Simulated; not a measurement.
**Geometry relaxation, with input and output: Al**

- system: Al (P1, 4 atoms in the cell)
- method: DFT PBEsol, scalar-relativistic, plane waves, PAW, no spin polarisation

The structure derives from a Materials Project entry. It belongs to a series of runs on one base structure; here: cell sheared at random, sigma 0.1, atoms nudged by 0.01 A; relaxed back. Figures and captions count atoms from 1; the log counts them from 0 in places.

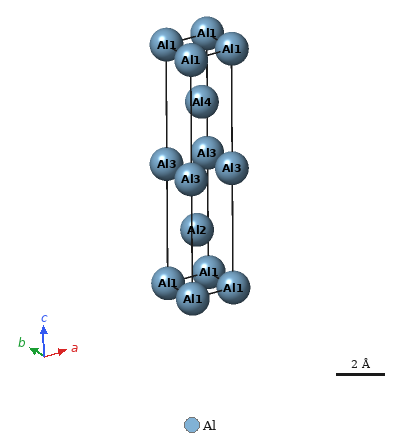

The structure as given in the input (spheres-only view of the reduced cell, seen slightly off an axis; atoms are numbered from 1 in the order of the input). An atom can appear more than once, as a periodic image.

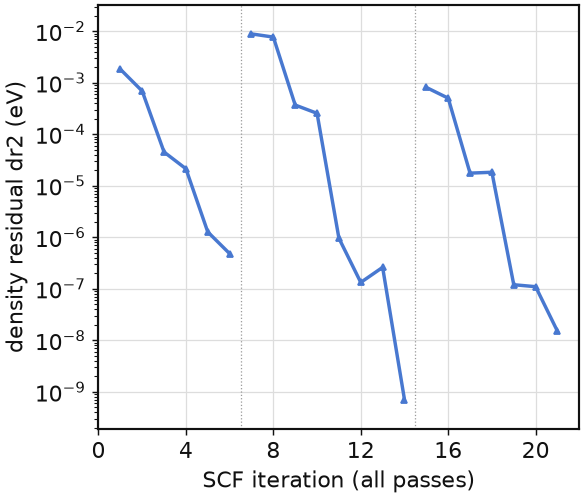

Convergence of the self-consistent field: density residual dr2 against the SCF iteration. The dotted lines part the SCF passes of the relaxation: geometry steps, rejected trials and re-solves on a re-selected basis. The passes take 6, 8 and 7 iterations.

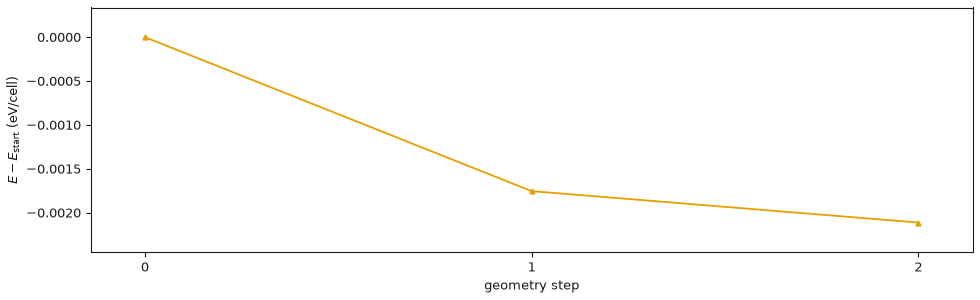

Progress of the relaxation, step by step (the first geometry is step 0 here and step 1 in the log).

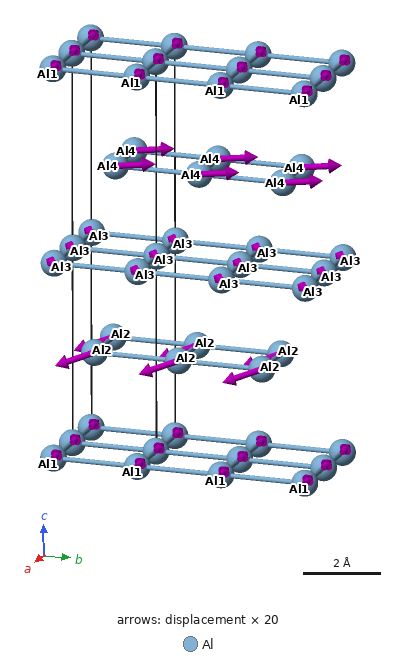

The starting structure with the displacements as pink arrows, magnified 20 times (ball-and-stick view of the reduced cell, repeated 2 × 3 × 1, seen slightly off an axis). The atom that moves furthest is Al2 (0.055 Å). The lattice vectors keep their values. The space group (tolerance 0.01 Å) goes from P1 (No. 1) to P-1 (No. 2). After 2 geometry steps the energy has fallen by 2.1 meV per cell of the calculation. Largest force component: 0.057 eV/Å at the start, 0.001 eV/Å at the end. (Atoms are counted from 1 in the order of the input.)

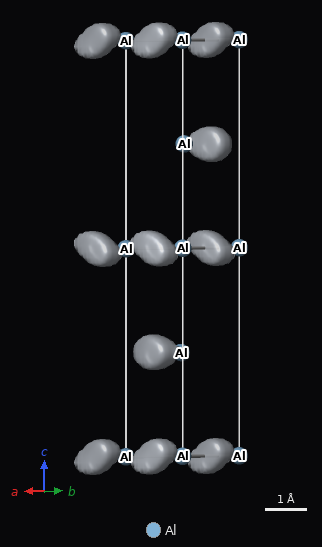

Isosurface of the electron localisation function at 0.75 (grey), seen along [110]. Core shells and regions of very low density are left out. Sticks mark near contacts. The outline is the cell set on symmetry axes. Profiles from the grid: Al–Al (2.50 Å): the ELF peaks at about 0.80 between the atoms (localised, shared-pair bonding). Al–Al (2.70 Å): the ELF peaks at about 0.70 between the atoms. The fields are those of the smooth PAW valence density.

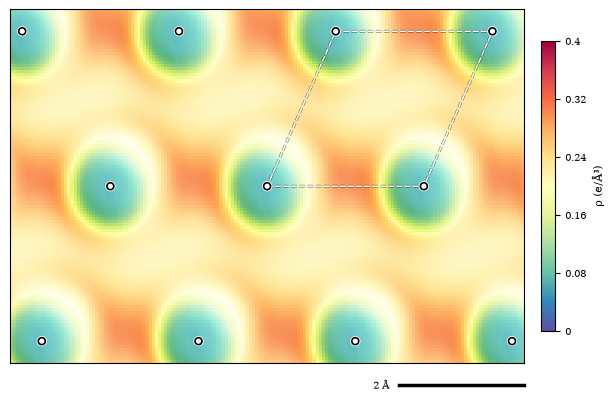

Valence pseudo-density on the (001) plane of the conventional cell. Circles mark the nuclei in the plane (Al). Atoms in the plane: Al. Al–Al (2.50 Å): the density is about 0.31 e/Å³ at the midpoint, a local maximum along the line. Al–Al (2.70 Å): ρ is about 0.25 e/Å³ halfway. Away from the nuclei the density in this plane falls to 0.22 e/Å³ at its lowest.

These pictures come from the run below.

Input file
```yaml
crystal:
  lattice:
    - [2.8363427619, -0.1132176851, -0.0146446169]
    - [-1.5162207724, 2.23164601, 0.0247805913]
    - [-0.04813315, 0.0662578236, 10.3893878584]
  atoms:
    - { symbol: Al, position: [0.0091103838, 0.0060195843, -0.0006981859] }
    - { symbol: Al, position: [0.3296235064, 0.6647680852, 0.2510548297] }
    - { symbol: Al, position: [-0.0060706961, -0.0019501118, 0.4993553844] }
    - { symbol: Al, position: [0.6673368058, 0.3311624423, 0.7502879718] }
basis:
  ecutwfc: 420
kpoints:
  mp_grid: { grid: [12, 12, 4] }
hamiltonian:
  xc: pbesol
scf:
  occupations: { method: gaussian, width: 0.15 }
output:
  forces: true
  stress: true
  eigenvalues: true
  write_density: true
  write_potential: true
  elf: true
  volumetric_format: npy
relax:
  adjacent_minimum: "off"
  f_tol: 0.01
  max_steps: 80
```

Launch command:
```bash
dft run input.yaml --threads 2 --pin off --max-ram 5120MiB --backend cpu --events-out ev --progress --plain --runs-dir out
```

Output
```
Warning: output.stress: scf.convergence.dr2_threshold = 1e-7 eV (the SCF's general default) is looser than the 4e-10 eV advised for a printed stress (1e-10 eV for each atom of the cell: 4). What an SCF threshold leaves in a stress goes as its square root, and in the free energy as the threshold itself, and one threshold admits the most on a small cell: of the crystals measured, under no hybrid functional and no lock of the moments, on runs that ended without the residual-converged pass, on stresses that held no estimate of that error, the worst erred by over 100 MPa in a component at 1e-7 eV an atom and by under 5 at 1e-10. Every solve of this run answers to scf.convergence.dr2_threshold, and the tensor of one is reported: a single SCF on the reported geometry and on this run's grids (its basis.xc_grid and basis.ecutrho_ratio typed), with scf.convergence.dr2_threshold at 4e-10 eV or tighter, prints it and tightens no other solve. Else set scf.convergence.dr2_threshold to 4e-10 eV or tighter. The threshold is an SCF's pass mark: one that does not reach it within its budget of iterations ends unconverged, or closes short of it on a stop that the run arms, and scf.convergence.dr2_threshold's page says what that costs each kind of run
Engine: dft, x86_64-unknown-linux-gnu
Pseudopotentials: kind: paw
Pseudopotential: Al, paw, valence charge 3, recommended cutoff 420 eV (normal), Al.paw
Functional definition: PBEsol
  exchange = pbesol_x
  correlation = pbesol_c
Crystal: 4 atoms, lattice volume = 63.974 Å³
Basis set: ecut = 420 eV, 1253 PW (Γ), exchange–correlation on 40×40×144 points (8 copies of the dense FFT grid, shifted against one another)
Bands: 10, of which v1, the nominal top of the filled ones, is band 6 counted from 1 (5 counted from 0)
Symmetry: 1 space group operations
Space group: P1 (ITA 1), of the structure as read, at distance tolerance 4.0e-5 Å
k-points: 292 of 576 (time reversal used)
Non-local potential: Al, projectors of the file, l = 0: 2, l = 1: 2, l = 2: 1
PAW form: soft (Blöchl's): semilocal exchange-correlation on the pseudo side does not see the compensation charge
PAW frozen core: Al, regenerated for the run's functional, and the local potential with it (the file was generated under x = pbe(κ = 0.804, μ = 0.2195149727645171), c = pbe(β = 0.06672455060314922))
PAW one-centre angular grid: Al, 110 points (default); XC on 64 Gauss nodes
Initial density: superposition of atomic densities (neutral atoms: chi_scale 0, normalization atom), corrected by the library's trained network
Initial wavefunctions: pseudopotential atomic-orbital guess
Functional: x = pbesol(κ = 0.804, μ = 0.12345679012345678), c = pbesol(β = 0.046)
SCF iter   1: F=—  HF=-2097.512964 eV  |F-HF|=—  |Δ(HF+E_count)|=         —  Δρ=1.52e-3  dr2=1.83e-3  ethr=1.77e-3  ⟨swp⟩=6.3  Hψ=23489  notcnv=0
preconditioner: auto → none  [metal: Δε(μ)=0.010 eV  Ē_g=7.449 eV  σ=0.150 eV  W_gap=0.04  n_scr=6 (ndim 8)  ℏωp=16.1 eV  f_vac=0.000  D(μ)=1.65/eV (n_scr^D=6)  sad-step TF]
SCF iter   2: F=—  HF=-2097.512882 eV  |F-HF|=—  |Δ(HF+E_count)|=   8.18e-5  Δρ=8.95e-4  dr2=6.89e-4  ethr=1.53e-5  ⟨swp⟩=1.2  Hψ=5370  notcnv=0
SCF iter   3: F=—  HF=-2097.512748 eV  |F-HF|=—  |Δ(HF+E_count)|=   1.34e-4  Δρ=1.02e-4  dr2=4.52e-5  ethr=5.74e-6  ⟨swp⟩=1.9  Hψ=3922  notcnv=0
SCF iter   4: F=—  HF=-2097.512746 eV  |F-HF|=—  |Δ(HF+E_count)|=   2.45e-6  Δρ=6.38e-5  dr2=2.14e-5  ethr=3.77e-7  ⟨swp⟩=1.6  Hψ=3221  notcnv=0
iter 5 did not close the SCF: its close was put off for the readings that it lacked (scf_convergence_deferred on its scf_iter line)
SCF iter   5: F=-2097.512743 eV  HF=-2097.512744 eV  |F-HF|=9.57e-7  |Δ(HF+E_count)|=   1.63e-6  Δρ=2.63e-5  dr2=1.27e-6  ethr=1.78e-7  ⟨swp⟩=1.0  Hψ=2865  notcnv=0
SCF iter   6: F=-2097.512743 eV  HF=-2097.512744 eV  |F-HF|=4.31e-7  |Δ(HF+E_count)|=   3.83e-8  Δρ=1.04e-5  dr2=4.82e-7  ethr=1.06e-8  ⟨swp⟩=6.3  Hψ=17387  notcnv=0
SCF 1 converged in 6 iterations: F = -2097.512743 eV  dr2 = 4.82e-7
  greatest PAW one-centre occupation: 0.465 electrons in one spin orbital (limit 2), on the Al atom at site 0 (counted from 0), in its partial waves of l = 0
relax step   1: F+E_penalty+E_count = -2097.51274343 eV  Δ(F+E_penalty+E_count) = +0.000e0 eV  max|allowed force component| = 5.723e-2 eV/Å  Δτ_max = 0.0000 Å  (6 SCF iters, dr2 threshold 2.50e-6 eV, accepted)
Initial density: handed on by an earlier stage of this run
Initial wavefunctions: those handed on with the density
iter 1 solved again at ethr=7.24e-5 eV; its pass at ethr=3.10e-3 eV (dr2=8.69e-3 eV) is discarded
SCF iter   1: F=—  HF=-2097.516087 eV  |F-HF|=—  |Δ(HF+E_count)|=         —  Δρ=1.87e-3  dr2=8.88e-3  ethr=7.24e-5  ⟨swp⟩=1.0  Hψ=17688  notcnv=0  defer=42
preconditioner: auto → none  [metal: Δε(μ)=0.005 eV  Ē_g=7.450 eV  σ=0.150 eV  W_gap=0.02  n_scr=6 (ndim 8)  ℏωp=16.1 eV  f_vac=0.000  D(μ)=1.65/eV (n_scr^D=6)]
SCF iter   2: F=—  HF=-2097.515410 eV  |F-HF|=—  |Δ(HF+E_count)|=   6.78e-4  Δρ=1.13e-3  dr2=7.70e-3  ethr=7.24e-5  ⟨swp⟩=2.0  Hψ=4024  notcnv=0  defer=42
SCF iter   3: F=—  HF=-2097.514527 eV  |F-HF|=—  |Δ(HF+E_count)|=   8.83e-4  Δρ=5.63e-4  dr2=3.69e-4  ethr=6.42e-5  ⟨swp⟩=1.7  Hψ=3408  notcnv=0  defer=42
SCF iter   4: F=—  HF=-2097.514514 eV  |F-HF|=—  |Δ(HF+E_count)|=   1.32e-5  Δρ=2.50e-4  dr2=2.55e-4  ethr=3.07e-6  ⟨swp⟩=2.0  Hψ=3736  notcnv=0  defer=42
SCF iter   5: F=—  HF=-2097.514477 eV  |F-HF|=—  |Δ(HF+E_count)|=   3.63e-5  Δρ=3.38e-5  dr2=9.60e-7  ethr=2.13e-6  ⟨swp⟩=1.7  Hψ=3655  notcnv=0  defer=42
SCF iter   6: F=—  HF=-2097.514497 eV  |F-HF|=—  |Δ(HF+E_count)|=   2.02e-5  Δρ=8.17e-6  dr2=1.33e-7  ethr=1.71e-9  ⟨swp⟩=9.2  Hψ=20637  notcnv=0
SCF iter   7: F=—  HF=-2097.514497 eV  |F-HF|=—  |Δ(HF+E_count)|=   4.26e-9  Δρ=4.51e-6  dr2=2.61e-7  ethr=1.11e-9  ⟨swp⟩=1.8  Hψ=3465  notcnv=0
SCF iter   8: F=-2097.514497 eV  HF=-2097.514497 eV  |F-HF|=3.82e-10  |Δ(HF+E_count)|=   1.83e-8  Δρ=8.48e-7  dr2=7.07e-10  ethr=1.11e-9  ⟨swp⟩=5.0  Hψ=14062  notcnv=0
SCF 2 converged in 8 iterations: F = -2097.514497 eV  dr2 = 7.07e-10
  greatest PAW one-centre occupation: 0.465 electrons in one spin orbital (limit 2), on the Al atom at site 3 (counted from 0), in its partial waves of l = 0
relax step   2: F+E_penalty+E_count = -2097.51449741 eV  Δ(F+E_penalty+E_count) = -1.754e-3 eV  max|allowed force component| = 3.274e-2 eV/Å  Δτ_max = 0.0511 Å  (8 SCF iters, dr2 threshold 2.05e-7 eV, accepted)
SCF iter   1: F=—  HF=-2097.515023 eV  |F-HF|=—  |Δ(HF+E_count)|=         —  Δρ=5.27e-4  dr2=8.11e-4  ethr=4.31e-5  ⟨swp⟩=2.2  Hψ=10474  notcnv=0  defer=59
preconditioner: auto → none  [metal: Δε(μ)=0.002 eV  Ē_g=7.450 eV  σ=0.150 eV  W_gap=0.01  n_scr=6 (ndim 8)  ℏωp=16.1 eV  f_vac=0.000  D(μ)=1.65/eV (n_scr^D=6)]
SCF iter   2: F=—  HF=-2097.514930 eV  |F-HF|=—  |Δ(HF+E_count)|=   9.35e-5  Δρ=3.34e-4  dr2=5.02e-4  ethr=6.76e-6  ⟨swp⟩=1.9  Hψ=5723  notcnv=0  defer=59
SCF iter   3: F=—  HF=-2097.514840 eV  |F-HF|=—  |Δ(HF+E_count)|=   8.98e-5  Δρ=1.25e-4  dr2=1.76e-5  ethr=4.18e-6  ⟨swp⟩=2.0  Hψ=3782  notcnv=0  defer=59
SCF iter   4: F=—  HF=-2097.514857 eV  |F-HF|=—  |Δ(HF+E_count)|=   1.73e-5  Δρ=6.08e-5  dr2=1.83e-5  ethr=1.47e-7  ⟨swp⟩=1.9  Hψ=3517  notcnv=0  defer=59
SCF iter   5: F=—  HF=-2097.514855 eV  |F-HF|=—  |Δ(HF+E_count)|=   1.71e-6  Δρ=6.96e-6  dr2=1.20e-7  ethr=1.47e-7  ⟨swp⟩=1.2  Hψ=3057  notcnv=0  defer=59
SCF iter   6: F=—  HF=-2097.514855 eV  |F-HF|=—  |Δ(HF+E_count)|=  1.92e-10  Δρ=3.81e-6  dr2=1.10e-7  ethr=8.33e-10  ⟨swp⟩=7.6  Hψ=14625  notcnv=0
SCF iter   7: F=-2097.514855 eV  HF=-2097.514855 eV  |F-HF|=1.37e-8  |Δ(HF+E_count)|=   6.78e-9  Δρ=1.71e-6  dr2=1.50e-8  ethr=8.33e-10  ⟨swp⟩=5.0  Hψ=13764  notcnv=0
SCF 3 converged in 7 iterations: F = -2097.514855 eV  dr2 = 1.50e-8
relax step   3: F+E_penalty+E_count = -2097.51485527 eV  Δ(F+E_penalty+E_count) = -3.579e-4 eV  max|allowed force component| = 1.004e-3 eV/Å  Δτ_max = 0.0099 Å  (7 SCF iters, accepted)
SCF converged after 7 iterations
Free energy (F): -2097.514855 eV
Harris-Foulkes:  -2097.514855 eV  (|F-HF|=1.37e-8)
Internal energy: -2097.496275 eV  (E = F + TS)
E sigma→0 (E₀):  -2097.505565 eV
Entropy (-TS):   -0.018581 eV (-4.645 meV/atom)
Fermi energy:    8.090447 eV
--- Per-component energies (eV) ---
  E_band       = 43.638718
  E_kinetic    = 94.666506
  E_local      = 36.885450  (includes V_loc(G=0)·N_el)
  E_nonlocal   = 43.255007
  E_hartree    = 1.091428
  E_xc         = -158.871002
  E_vxc        = -118.166057  (∫ρ·V_xc dr)
  E_paw        = -1819.634911  (= ΣΔE_a)
  E_vpaw       = -15.185039  (= ΣTr[D̂ρ^β])
  E_aug_tail   = -0.000010  (compensation charges beyond the density's cutoff)
  E_ewald      = -294.965300
  E_core_change = 0.076556  (= ΣΔE_core)
  E_smearing   = -0.018581  (= −TS)
  E_closure    = 0.000000  (closes the sum)
  Σ components = -2097.514855   (vs F -2097.514855, Δ=0.00e0)
--- Forces (eV/Å), atoms counted from 1 ---
  atom   1  Al    -0.00061684    -0.00047378    -0.00040514
  atom   2  Al     0.00100391    -0.00032158     0.00085897
  atom   3  Al     0.00037209     0.00030008    -0.00037808
  atom   4  Al    -0.00075917     0.00049519    -0.00007590
  max |Σ_I F_I| component: 1.50e-7 eV/Å
--- Stress (GPa, compression-positive) ---
        6.901342       7.608856       0.074231
        7.608856      20.652565      -0.228952
        0.074231      -0.228952      -5.773745
  P = ⅓ Tr σ = 7.2601 GPa (72.601 kbar)
--- Band table (eV; the first three rows and the last of 292) ---
  k-point 0: bands = ["-3.1653", "-1.8164", "-1.8119", "1.7029", "2.7306", "8.6967", "8.6988", "17.0065", "17.3339", "19.1321"]
  k-point 1: bands = ["-3.0804", "-2.4028", "-1.0630", "0.8798", "3.7073", "6.8768", "10.6547", "14.9184", "19.0950", "19.2502"]
  k-point 2: bands = ["-2.8380", "-2.8135", "-0.1676", "-0.1454", "5.1981", "5.2101", "12.7322", "12.7384", "19.2193", "19.3390"]
  k-point 291: bands = ["3.0052", "3.0209", "3.1430", "3.1632", "5.3046", "5.5471", "5.8531", "6.1231", "10.3783", "10.7528"]
--- Relaxed structure (3 steps of the walk, 3 accepted, 0 SCFs on fresh bases) ---
  F+E_penalty+E_count = -2097.51485527 eV   max|allowed force component| = 1.004e-3 eV/Å
  atoms:
    - { symbol: Al, position: [0.0008414040165773827, 0.0003889743167177263, 8.585460408986018e-6] }
    - { symbol: Al, position: [0.34253439659567037, 0.6568561319606733, 0.2493697278440639] }
    - { symbol: Al, position: [-0.0007580126173464612, -0.00026240798316841743, 0.5000081487951105] }
    - { symbol: Al, position: [0.6573822119050987, 0.3430173017057775, 0.7506135379004168] }
```

Trajectory as extended XYZ (Å, eV, eV/Å), 3 frames, from step=1 to step=3
```
4
Lattice="2.8363 -0.1132 -0.0146 -1.5162 2.2316 0.0248 -0.0481 0.0663 10.3894" Properties=species:S:1:pos:R:3:forces:R:3 step=1 energy=-2097.51274
Al    0.0167    0.0124   -0.0072   -0.0060  -0.0054   0.0375
Al   -0.0851    1.4628    2.6200    0.0209  -0.0059  -0.0572
Al   -0.0383    0.0294    5.1880    0.0039  -0.0047   0.0400
Al    1.3546    0.7132    7.7935   -0.0188   0.0160  -0.0202
4
Lattice="2.8363 -0.1132 -0.0146 -1.5162 2.2316 0.0248 -0.0481 0.0663 10.3894" Properties=species:S:1:pos:R:3:forces:R:3 step=2 energy=-2097.51450
Al    0.0062    0.0014    0.0065   -0.0007  -0.0018  -0.0324
Al   -0.0431    1.4467    2.5955    0.0040  -0.0026   0.0327
Al   -0.0320    0.0315    5.1985    0.0011   0.0038  -0.0244
Al    1.3169    0.7382    7.7937   -0.0044   0.0006   0.0240
4
Lattice="2.8363 -0.1132 -0.0146 -1.5162 2.2316 0.0248 -0.0481 0.0663 10.3894" Properties=species:S:1:pos:R:3:forces:R:3 step=3 energy=-2097.51485
Al    0.0018    0.0008    0.0001   -0.0006  -0.0005  -0.0004
Al   -0.0364    1.4436    2.6021    0.0010  -0.0003   0.0009
Al   -0.0258    0.0326    5.1948    0.0004   0.0003  -0.0004
Al    1.3083    0.7408    7.7973   -0.0008   0.0005  -0.0001
```

Key numbers

```tsv
quantity	value
outcome	converged
space group (tolerance 0.01 Å)	P1 (1) → P-1 (2)
electrons treated	12
free energy	−2097.5149 eV
Fermi energy	8.090 eV
gap on the k-point mesh	none (metallic)
pressure	7.26 GPa
final volume	63.97 Å³
largest force (length of the vector) at the end	0.001 eV/Å
final cell	a = 2.839 Å, b = 2.698 Å, c = 10.390 Å, α = 89.02°, β = 90.58°, γ = 126.48°
hardware	2 threads of Intel Xeon (Granite Rapids), 32 GiB of memory available, shared host
wall time	20 s (CPU time 39 s)
peak memory	0.61 GiB
```

Notes

The program warns: the SCF threshold is looser than advised for the printed stress.
